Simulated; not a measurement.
**YAu: densities and their changes**

Space group Pm-3m; the calculation finds a residual pressure of about 4 GPa at this fixed cell.

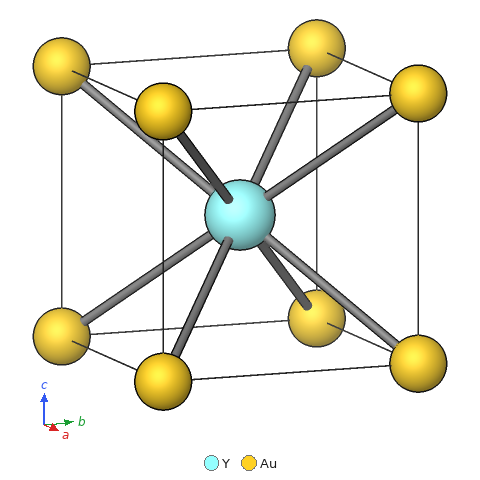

The conventional cell.

```yaml
crystal:
  lattice:
    - [3.55900, 0.00000, 0.00000]
    - [0.00000, 3.55900, 0.00000]
    - [0.00000, 0.00000, 3.55900]
  atoms:
    - { symbol: Y, position: [0.50000, 0.50000, 0.50000] }
    - { symbol: Au, position: [0.00000, 0.00000, 0.00000] }
```

Level of theory: DFT PBE, scalar-relativistic, plane waves, PAW.

Core electrons are frozen (PAW), so the maps are meaningful between the atoms, not at the nuclei.

### 1. Bonding charge

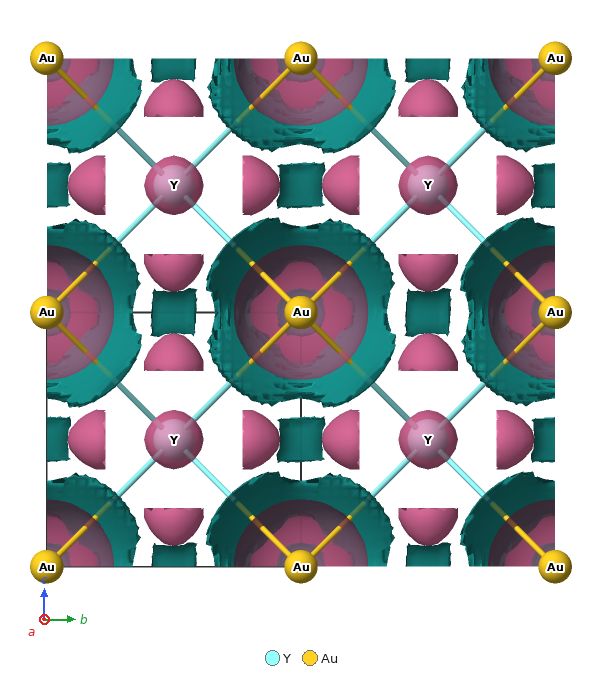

*Density of the crystal less the sum of free-atom densities: teal surfaces at +0.03 and pink ones at −0.03 e/Å³, in the conventional cell, repeated, seen along the a axis (the regions close to the nuclei are left out). Cores are masked to 1.0 Å (Y) and 0.9 Å (Au).*

> What does the deformation density say about the bonding?

Au–Y (3.08 Å): Δρ is +0.03 e/Å³ at the midpoint.
Y–Y (3.56 Å): Δρ is −0.02 e/Å³ at the midpoint.
Over the whole cell, outside the masked cores, the largest gain, 0.04 e/Å³, lies 1.3 Å from a gold nucleus and 1.8 Å from an yttrium one, and the largest loss lies at the edge of the masked cores of Y and Au.
The rearranged charge, half the integral of |Δρ|, is about 0.27 e an atom.
Bader charges: Y +1.62 and Au −1.62 e. Among metals such charges hang on how the charge between the atoms is shared out.

### 2. One group of states

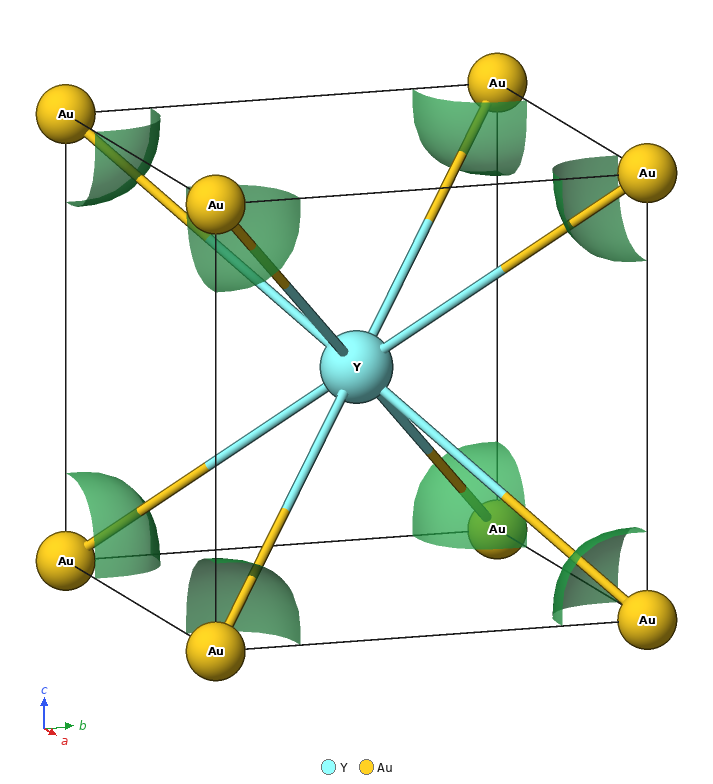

Density of the Kohn–Sham states from −5.0 to −2.5 eV about the Fermi level (the middle third of the occupied valence band), scaled to one electron a cell: green surface at 0.15 1/Å³, in the conventional cell seen slightly off an axis.

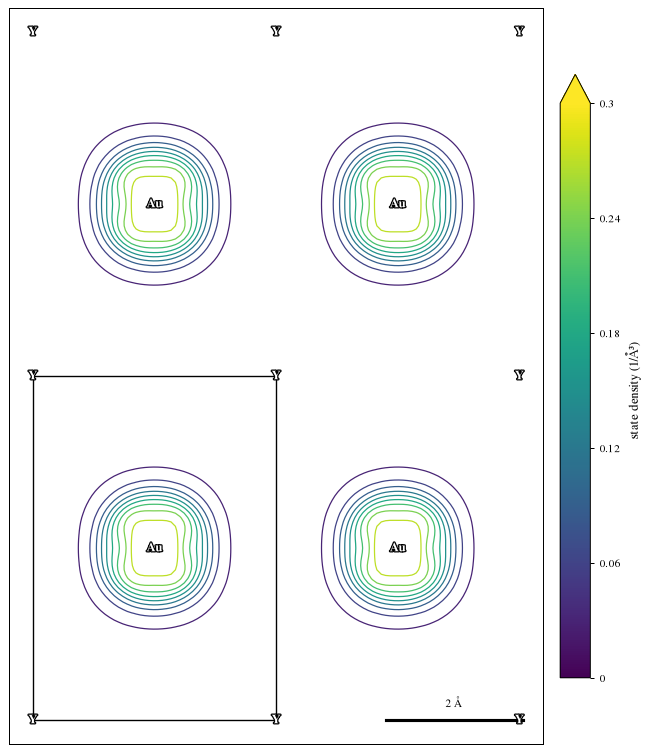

Second picture: a map on the (101̄) plane of the conventional cell.

> What is the character of these states?

Projected on a minimal set of atomic orbitals (Löwdin), they are Au 5d (85 %).
In space (atomic cells sized by Bader volumes) the density divides as Au about 95 % and Y little.
It nearly vanishes midway along the shortest Y–Y contact.

### 3. Moving an atom

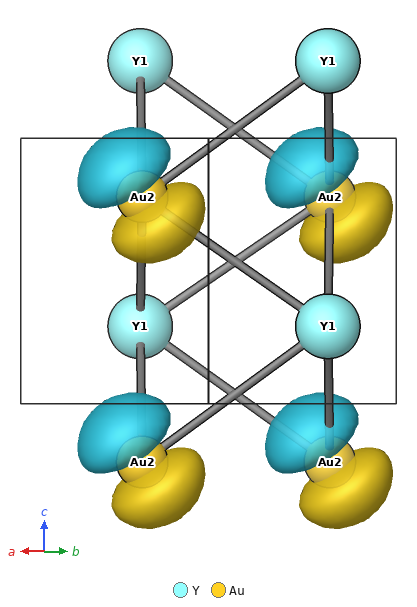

YAu: one atom of the 2-atom cell (and its periodic copies) was moved a little. Density after less density before, yellow at +0.3 and cyan at −0.3 e/Å³, seen along [110]; cell a = 3.56 Å, b = 3.56 Å, c = 3.56 Å, α = 90.00°, β = 90.00°, γ = 90.00°. The lobes lie largely inside the PAW sphere, where the density is a smoothed one.

> Find the displaced atom and its direction.

Au2 moved towards the yellow lobe, down and to the right in the picture. In the run the shift was 0.05 Å roughly along [−1 0 −1] in the axes of the cell drawn.

> What restoring force does the calculation give for this move?

The force on it changes by 0.13 eV/Å along the move, against it: a stiffness of about 2.6 eV/Å² for this sublattice shift.

### 4. Change of volume

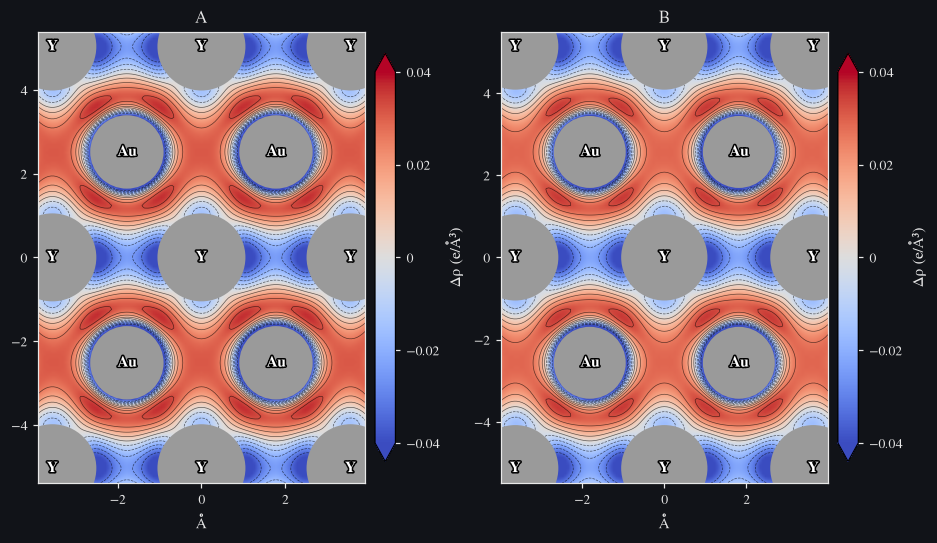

YAu: deformation density on the (101̄) plane of the conventional cell at two volumes, with the same fractional coordinates and one colour scale. Grey discs cover the cores. Panel B has 106 % of the volume of panel A.

> What changes between the database cell and the scaled one?

From A to B, Au–Y goes from 3.08 to 3.14 Å, and Δρ at its midpoint stays at +0.03 e/Å³.
- The pressure is 3.8 GPa in A and −1.5 GPa in B.
- The rearranged charge is 0.27 e an atom in A and 0.27 e in B.

### 5. Putting it together

The two pressures give a mean stiffness −ΔP/Δln V of about 91 GPa over this range, with the atoms held at their fractional positions.

Run times: 10 s (base cell), 1.7 s (state densities), 27 s (moved atom) and 9.3 s (scaled cell), on 1 thread of Intel(R) Xeon(R) Platinum 8488C (Sapphire Rapids), with other jobs on the host.
